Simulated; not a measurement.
Run report: LaN, geometry relaxation

The run: geometry relaxation of LaN (P4/nmm, 4 atoms in the cell). Method and program: DFT LDA, scalar-relativistic, plane waves, PAW, no spin polarisation.

The structure derives from a Materials Project entry. Figures and captions count atoms from 1; the log counts them from 0 in places.

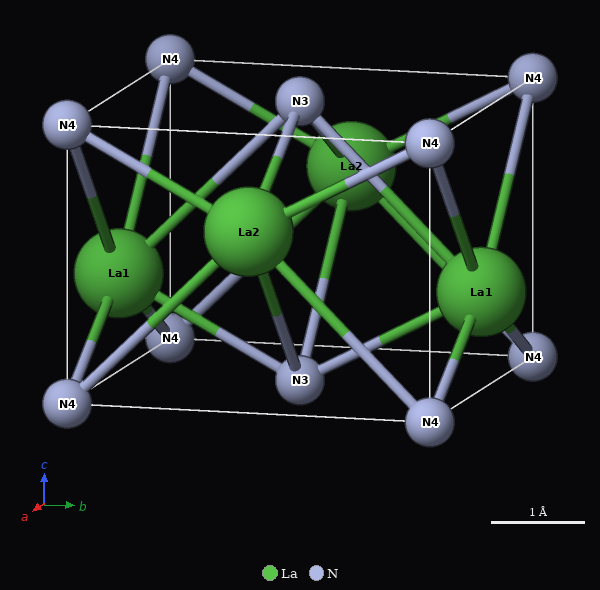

Fig. 1: The input geometry (ball-and-stick view of the cell of the calculation, seen slightly off an axis; atoms are numbered from 1 in the order of the input).

### Key numbers

| quantity | value |
| --- | --- |
| outcome | converged |
| space group (tolerance 0.01 Å) | P4/nmm (129) |
| electrons treated | 32 |
| free energy | −12903.8134 eV |
| Fermi energy | 18.043 eV |
| gap on the k-point mesh | none (metallic) |
| pressure | 39.88 GPa |
| final volume | 51.47 Å³ |
| largest force (length of the vector) at the end | 0.021 eV/Å |
| final cell | a = 4.090 Å, b = 4.090 Å, c = 3.077 Å, α = 90.00°, β = 90.00°, γ = 90.00° |
| hardware | 2 threads of Intel Xeon @ 2.50GHz (Skylake/Cascade Lake), 189 GiB of memory available, shared host |
| wall time | 6.7 s (CPU time 11 s) |
| peak memory | 0.38 GiB |

### Remarks

The cell was relaxed to the target pressure of the input; what is minimised is then the enthalpy E + pV.

### Input file
```yaml
crystal:
  lattice:
    - [4.0898480159, 0.0, 0.0]
    - [0.0, 4.0898480159, 0.0]
    - [0.0, 0.0, 3.0768813509]
  atoms:
    - { symbol: La, position: [0.5, 0.0, 0.3499395327] }
    - { symbol: La, position: [0.0, 0.5, 0.6500604673] }
    - { symbol: "N", position: [0.5, 0.5, 0.0] }
    - { symbol: "N", position: [0.0, 0.0, 0.0] }
basis:
  ecutwfc: 420
kpoints:
  mp_grid: { grid: [6, 6, 6] }
hamiltonian:
  xc: lda
scf:
  occupations: { method: gaussian, width: 0.1 }
output:
  forces: true
  stress: true
  eigenvalues: true
relax:
  adjacent_minimum: "off"
  f_tol: 0.05
  max_steps: 60
  cell: { stress_tol: 0.399, p_target: 39.9 }
```

Run as:
```bash
dft run input.yaml --threads 2 --pin off --max-ram 5120MiB --backend cpu --events-out ev --progress --plain --runs-dir out
```

### Log
```
Engine: dft, x86_64-unknown-linux-gnu
Pseudopotentials: kind: paw
Pseudopotential: La, paw, valence charge 11, recommended cutoff 420 eV (normal), La.paw
Pseudopotential: N, paw, valence charge 5, recommended cutoff 420 eV (normal), N.paw
Functional definition: SPW92
  exchange = slater_x
  correlation = pw_c
Crystal: 4 atoms, lattice volume = 51.467 Å³
Basis set: ecut = 420 eV, 995 PW (Γ)
Bands: 20, of which v1, the nominal top of the filled ones, is band 16 counted from 1 (15 counted from 0)
Symmetry: 16 space group operations
Space group: P4/nmm (ITA 129), of the structure as read, at distance tolerance 3.7e-5 Å
k-points: 40 of 216
Non-local potential: La, projectors of the file, l = 0: 3, l = 1: 2, l = 2: 2, l = 3: 3
Non-local potential: N, projectors of the file, l = 0: 2, l = 1: 2, l = 2: 1
PAW form: soft (Blöchl's): semilocal exchange-correlation on the pseudo side does not see the compensation charge
PAW frozen core: La, regenerated for the run's functional, and the local potential with it (the file was generated under x = pbe(κ = 0.804, μ = 0.2195149727645171), c = pbe(β = 0.06672455060314922))
PAW frozen core: N, regenerated for the run's functional, and the local potential with it (the file was generated under x = pbe(κ = 0.804, μ = 0.2195149727645171), c = pbe(β = 0.06672455060314922))
PAW one-centre angular grid: La, 590 points (default); XC on 64 Gauss nodes
PAW one-centre angular grid: N, 110 points (default); XC on 64 Gauss nodes
Initial density: superposition of atomic densities (neutral atoms: chi_scale 0, normalization atom), corrected by the library's trained network
Initial wavefunctions: pseudopotential atomic-orbital guess
Functional: x = slater, c = lda
SCF iter   1: F=—  HF=-12903.821373 eV  |F-HF|=—  |Δ(HF+E_count)|=         —  Δρ=9.83e-3  dr2=3.11e-2  ethr=1.77e-3  ⟨swp⟩=4.5  Hψ=3872  notcnv=0
preconditioner: auto → Kerker (q_TF=auto, 2.521 Å⁻¹)  [metal: Δε(μ)=0.064 eV  Ē_g=12.116 eV  σ=0.100 eV  W_gap=0.34  n_scr=10 (ndim 8)  ℏωp=27.4 eV  f_vac=0.000  D(μ)=0.30/eV (n_scr^D=0)]
SCF iter   2: F=—  HF=-12903.814719 eV  |F-HF|=—  |Δ(HF+E_count)|=   6.65e-3  Δρ=4.56e-3  dr2=4.94e-3  ethr=9.71e-5  ⟨swp⟩=2.5  Hψ=1955  notcnv=0
SCF iter   3: F=—  HF=-12903.813643 eV  |F-HF|=—  |Δ(HF+E_count)|=   1.08e-3  Δρ=2.03e-3  dr2=1.30e-3  ethr=1.54e-5  ⟨swp⟩=2.4  Hψ=1150  notcnv=0
SCF iter   4: F=—  HF=-12903.813375 eV  |F-HF|=—  |Δ(HF+E_count)|=   2.69e-4  Δρ=3.47e-4  dr2=6.33e-5  ethr=4.05e-6  ⟨swp⟩=2.4  Hψ=1174  notcnv=0
SCF iter   5: F=—  HF=-12903.813365 eV  |F-HF|=—  |Δ(HF+E_count)|=   9.73e-6  Δρ=5.16e-5  dr2=1.21e-6  ethr=1.98e-7  ⟨swp⟩=2.8  Hψ=1397  notcnv=0
SCF iter   6: F=-12903.813365 eV  HF=-12903.813365 eV  |F-HF|=7.59e-9  |Δ(HF+E_count)|=   1.55e-7  Δρ=7.76e-6  dr2=2.81e-8  ethr=3.13e-10  ⟨swp⟩=8.3  Hψ=4349  notcnv=0
SCF 1 converged in 6 iterations: F = -12903.813365 eV  dr2 = 2.81e-8
  greatest PAW one-centre occupation: 0.972 electrons in one spin orbital (limit 2), on the La atom at site 1 (counted from 0), in its partial waves of l = 0
relax step   1: F+E_penalty+E_count = -12903.81336470 eV  Δ(F+E_penalty+E_count) = +0.000e0 eV  max|allowed force component| = 2.105e-2 eV/Å  Δτ_max = 0.0000 Å  P = +39.883 GPa  Ω = 51.467 Å³  (6 SCF iters, dr2 threshold 1.00e-7 eV, accepted)
Initial density: handed on by an earlier stage of this run
Initial wavefunctions: pseudopotential atomic-orbital guess (no wavefunctions were taken with the density)
iter 1 solved again at ethr=1.42e-8 eV; its pass at ethr=3.10e-3 eV (dr2=4.54e-6 eV) is discarded
SCF iter   1: F=—  HF=-12903.813365 eV  |F-HF|=—  |Δ(HF+E_count)|=         —  Δρ=7.83e-6  dr2=2.82e-8  ethr=1.42e-8  ⟨swp⟩=4.2  Hψ=6751  notcnv=0
preconditioner: auto → Kerker (q_TF=auto, 2.521 Å⁻¹)  [metal: Δε(μ)=0.015 eV  Ē_g=12.171 eV  σ=0.100 eV  W_gap=0.08  n_scr=10 (ndim 8)  ℏωp=27.4 eV  f_vac=0.000  D(μ)=0.33/eV (n_scr^D=0)]
SCF iter   2: F=—  HF=-12903.813365 eV  |F-HF|=—  |Δ(HF+E_count)|=   5.86e-8  Δρ=5.03e-6  dr2=1.30e-8  ethr=8.81e-11  ⟨swp⟩=2.0  Hψ=1120  notcnv=0
SCF iter   3: F=-12903.813365 eV  HF=-12903.813365 eV  |F-HF|=2.91e-10  |Δ(HF+E_count)|=   2.44e-9  Δρ=9.54e-7  dr2=4.69e-10  ethr=7.96e-12  ⟨swp⟩=4.2  Hψ=3687  notcnv=0
SCF 2 converged in 3 iterations: F = -12903.813365 eV  dr2 = 4.69e-10
relax step   2: F+E_penalty+E_count = -12903.81336470 eV  Δ(F+E_penalty+E_count) = -3.958e-9 eV  max|allowed force component| = 2.103e-2 eV/Å  Δτ_max = 0.0000 Å  P = +39.883 GPa  Ω = 51.467 Å³  stress off target by 4.98e-2 GPa  SCF on the basis re-selected at this cell (its energy is not comparable with the rows above)  (3 SCF iters)
basis re-selected at this cell: Δ(F+E_penalty+E_count) = -3.958e-9 eV, ΔP = +0.000 GPa vs the last step (what re-selecting the basis moved, of the pressure what is left beyond the Pulay correction that the steps carried, after the strain that the cell walked since its last selection, with what the two solves' SCF thresholds leave and, on support functions, any second-order correction that the steps lacked; it is no measure of the basis error at this ecutwfc). This SCF's stress stands 4.98e-2 GPa from its target on what of the cell is left free (relax.cell.stress_tol is 3.99e-1 GPa) and its largest allowed force component is 2.10e-2 eV/Å (relax.f_tol is 5.00e-2 eV/Å): within both
SCF converged after 3 iterations
Free energy (F): -12903.813365 eV
Harris-Foulkes:  -12903.813365 eV  (|F-HF|=2.91e-10)
Internal energy: -12903.811718 eV  (E = F + TS)
E sigma→0 (E₀):  -12903.812541 eV
Entropy (-TS):   -0.001647 eV (-0.412 meV/atom)
Fermi energy:    18.043417 eV
--- Per-component energies (eV) ---
  E_band       = 197.281990
  E_kinetic    = 675.609647
  E_local      = -477.636820  (includes V_loc(G=0)·N_el)
  E_nonlocal   = 298.945739
  E_hartree    = 170.679889
  E_xc         = -408.060796
  E_vxc        = -463.044149  (∫ρ·V_xc dr)
  E_paw        = -10728.151830  (= ΣΔE_a)
  E_vpaw       = -177.952676  (= ΣTr[D̂ρ^β])
  E_aug_tail   = 0.000183  (compensation charges beyond the density's cutoff)
  E_ewald      = -2436.003251
  E_core_change = 0.805521  (= ΣΔE_core)
  E_smearing   = -0.001647  (= −TS)
  E_closure    = 0.000000  (closes the sum)
  Σ components = -12903.813365   (vs F -12903.813365, Δ=0.00e0)
--- Forces (eV/Å), atoms counted from 1 ---
  atom   1  La    -0.00000000     0.00000000     0.02102748
  atom   2  La    -0.00000000     0.00000000    -0.02102748
  atom   3  N      0.00000000     0.00000000    -0.00000000
  atom   4  N      0.00000000     0.00000000     0.00000000
  max |Σ_I F_I| component: 1.73e-18 eV/Å
--- Stress (GPa, compression-positive) ---
       39.850210       0.000000       0.000000
        0.000000      39.850210       0.000000
        0.000000       0.000000      39.949447
  P = ⅓ Tr σ = 39.8833 GPa (398.833 kbar)
--- Band table (eV; the first three rows and the last of 40) ---
  k-point 0: bands = ["-13.9244", "-12.3768", "1.0958", "1.0958", "3.4389", "4.4198", "4.4198", "4.6529", "4.8165", "6.6746", "15.0360", "16.6984", "16.8290", "16.8290", "17.7778", "17.9096", "17.9096", "19.0632", "20.6332", "21.4391"]
  k-point 1: bands = ["-13.7468", "-12.3026", "1.3343", "1.3343", "2.0632", "4.1815", "4.4223", "4.4223", "4.8491", "7.1601", "15.3077", "15.4674", "15.6605", "15.6605", "17.5762", "17.5762", "18.0319", "19.7655", "21.5114", "21.8930"]
  k-point 2: bands = ["-13.3345", "-12.1813", "0.3168", "1.9242", "1.9242", "2.6241", "4.3130", "4.3130", "5.3059", "8.0166", "13.3979", "14.2840", "14.2840", "14.9393", "16.4024", "16.4024", "18.6960", "21.0201", "21.2781", "22.1414"]
  k-point 39: bands = ["-12.5237", "-12.5237", "1.1387", "1.1387", "1.3615", "1.3615", "2.1285", "2.1285", "8.4918", "8.4918", "16.5428", "16.5428", "16.7007", "16.7007", "16.9291", "16.9291", "20.7185", "20.7185", "21.5037", "21.5037"]
--- Relaxed structure (1 steps of the walk, 1 accepted, 1 SCFs on fresh bases) ---
  F+E_penalty+E_count = -12903.81336470 eV   max|allowed force component| = 2.103e-2 eV/Å   (the final SCF, on the basis selected at the relaxed cell)
  cell:  # Å, volume = 51.4666 Å³
    - [4.0898480159, 0.0, 0.0]
    - [0.0, 4.0898480159, 0.0]
    - [0.0, 0.0, 3.0768813509]
  atoms:
    - { symbol: La, position: [0.5, 0.0, 0.34993953269999994] }
    - { symbol: La, position: [0.0, 0.5, 0.6500604673] }
    - { symbol: N, position: [0.5, 0.5, 0.0] }
    - { symbol: N, position: [0.0, 0.0, 0.0] }
```

### Trajectory as extended XYZ (Å, eV, eV/Å), 2 frames, from step=1 to step=2
```
4
Lattice="4.0898 0.0000 0.0000 0.0000 4.0898 0.0000 0.0000 0.0000 3.0769" Properties=species:S:1:pos:R:3:forces:R:3 step=1 energy=-12903.81336 pressure_GPa=39.88
La    2.0449    0.0000    1.0767    0.0000   0.0000   0.0210
La    0.0000    2.0449    2.0002    0.0000   0.0000  -0.0210
N     2.0449    2.0449    0.0000    0.0000   0.0000   0.0000
N     0.0000    0.0000    0.0000    0.0000   0.0000   0.0000
4
Lattice="4.0898 0.0000 0.0000 0.0000 4.0898 0.0000 0.0000 0.0000 3.0769" Properties=species:S:1:pos:R:3:forces:R:3 step=2 energy=-12903.81336 pressure_GPa=39.88
La    2.0449    0.0000    1.0767    0.0000   0.0000   0.0210
La    0.0000    2.0449    2.0002    0.0000   0.0000  -0.0210
N     2.0449    2.0449    0.0000    0.0000   0.0000   0.0000
N     0.0000    0.0000    0.0000    0.0000   0.0000   0.0000
```

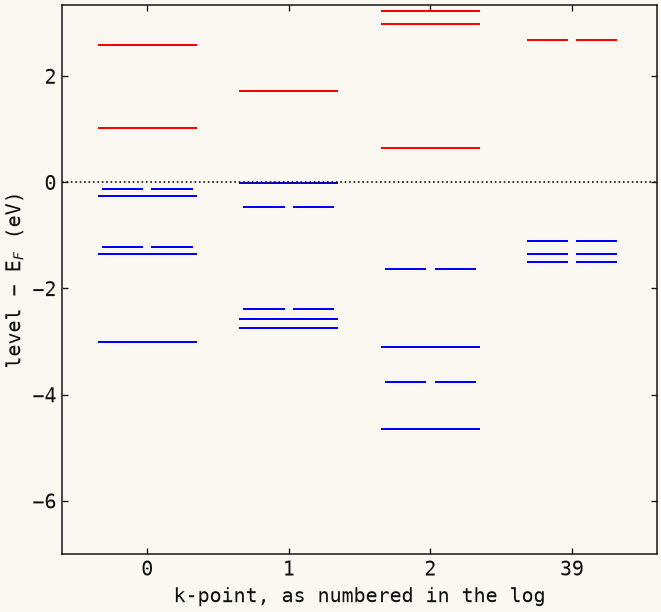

Fig. 2: Kohn–Sham levels near the Fermi level (dotted) at the few k-points that the log prints; levels within 0.02 eV of each other stand side by side. The system is metallic on the full mesh.
